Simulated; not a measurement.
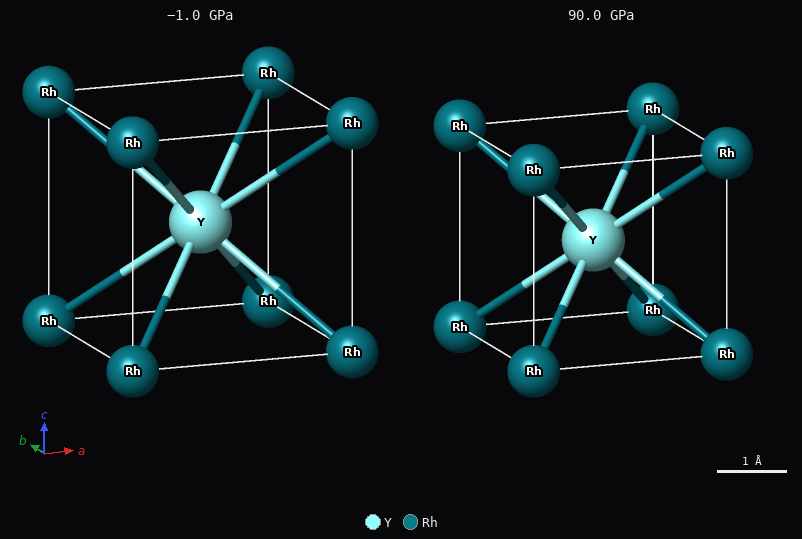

A crystal of YRh (set up in Pm-3m), relaxed (cell and atoms) at several target pressures. The picture shows the first and the last member. A ball-and-stick model of the cell of the calculation, seen slightly off an axis.

Computed with an electronic-structure code: DFT PBE, scalar-relativistic, plane waves, PAW. (plane-wave cutoff 420 eV; k-point mesh 12 × 12 × 12 at −1.0 to 12.0, 14 × 14 × 14 at 25.0 to 90.0 GPa; occupations gaussian; smearing width 0.1 eV; no spin polarisation; cell and atoms relaxed; force threshold 0.008 eV/Å)

| pressure (GPa) | volume (Å³/atom) | a (Å) |
| --- | --- | --- |
| −1.0 | 20.445 | 3.445 |
| 0.0 | 20.246 | 3.434 |
| 1.0 | 20.064 | 3.424 |
| 4.0 | 19.557 | 3.395 |
| 12.0 | 18.494 | 3.332 |
| 25.0 | 17.217 | 3.253 |
| 50.0 | ? | ? |
| 90.0 | 13.909 | 3.030 |

Question: Fill in the missing row.

Answer: Murnaghan's form V = V₀(1 + B′P/B₀)^(−1/B′), with V₀ = 20.246 Å³ from the row at zero pressure, fits the other rows with B₀ = 112 GPa and B′ = 3.64 (largest miss 0.023 Å³). At 50.0 GPa it gives 20.246 × (1 + 3.64 × 50.0/112)^(−1/3.64) = 15.531 Å³ per atom. The calculation gives 15.559 Å³/atom (a = 3.145 Å). The estimate is 0.028 Å³/atom too low. From the first member to the last: Y–Y 3.445 → 3.030 Å, Rh–Y 2.984 → 2.624 Å.

The whole series:

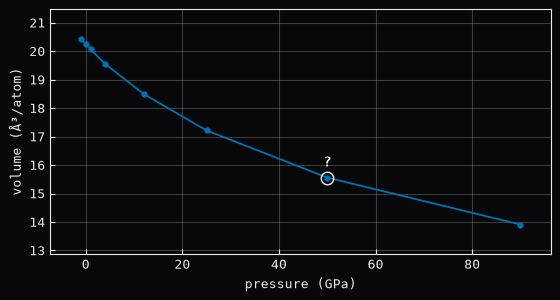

Time and hardware: 8 of the runs behind this (inputs of 2 atoms) needed 4.7 to 22 s of wall time each (median 13 s), on 1 to 4 threads of Arm Neoverse V1 (where recorded). Among them: PBE cell relaxation, 4.7 s on 4 threads. Some hosts were shared with other jobs. The program was a development build.
